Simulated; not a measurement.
Cell and atoms:

```
CELL_PARAMETERS angstrom
5.25000 0.00000 0.00000
0.00000 5.25000 0.00000
0.00000 0.00000 5.25000
ATOMIC_POSITIONS crystal
S 0.50330 0.00330 0.00330
S 0.00330 0.50330 0.00330
S 0.00330 0.00330 0.50330
Zr 0.00000 0.00000 0.00000
S 0.50330 0.50330 0.50330
Zr 0.50000 0.50000 0.00000
Zr 0.50000 0.00000 0.50000
Zr 0.00000 0.50000 0.50000
```

Characterise the structure given above.

Answer. The formula is ZrS. Strictly the space group is R3m (No. 160, within 0.01 Å). It is a distorted form of a face-centred cubic structure, space group Fm-3m (No. 225) within 0.25 Å: rock salt (NaCl type). The cell comprises 4 formula units: 4 Zr, 4 S. The neighbours of S are six Zr in an octahedral arrangement at 2.61 to 2.64 Å. Zr sits among six S in an octahedral arrangement at 2.61 to 2.64 Å. Some metal-metal contacts may not be counted. The bonds build a three-dimensional framework.

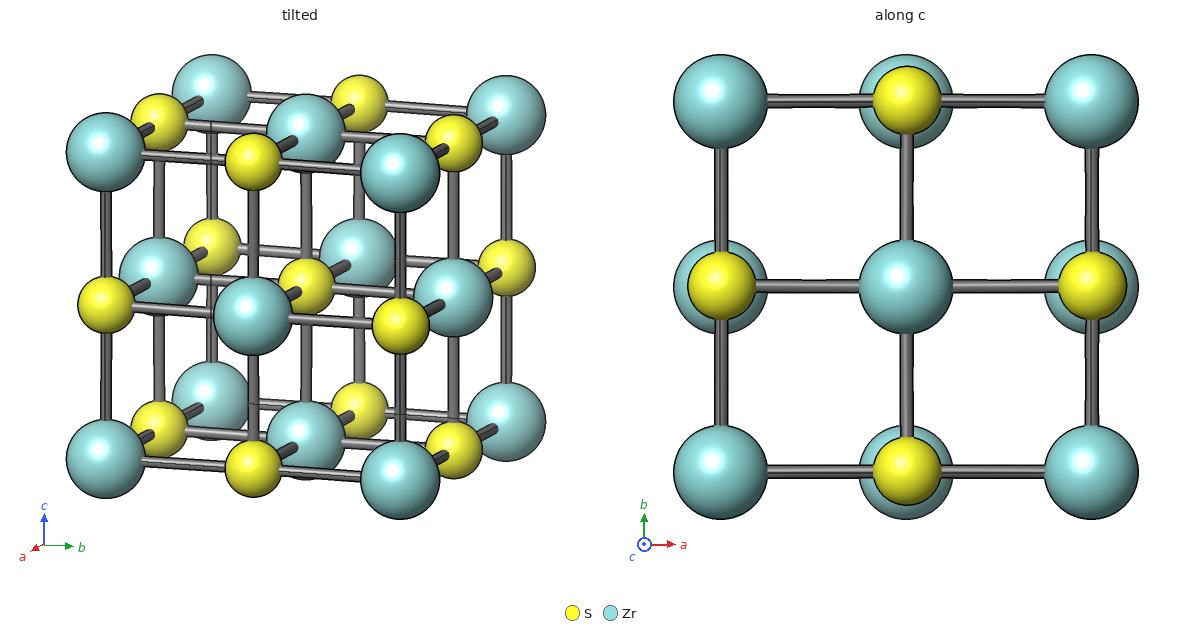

Shown here is a ball-and-stick view of the crystal, taken slightly off an axis and along the c axis. Thin lines show the drawn cell (a repeat of the simulation cell), with boundary atoms drawn in all their periodic places.

The model was built from a structure as deposited in the Crystallography Open Database. The cell was then strained or its atoms displaced on purpose. It was run through an electronic-structure code as a DFT input.

Time and hardware: the run behind this (2 atoms in its input) needed 5.6 s of wall time on one thread of AMD EPYC 9R45 (Zen 5), with a peak memory of 0.54 GiB. The command was `dft run input.yaml --threads 1 --pin off --max-ram 2048MiB --backend cpu --events-out ev --progress --plain --runs-dir out`. The host was shared with other jobs. The program was a development build.
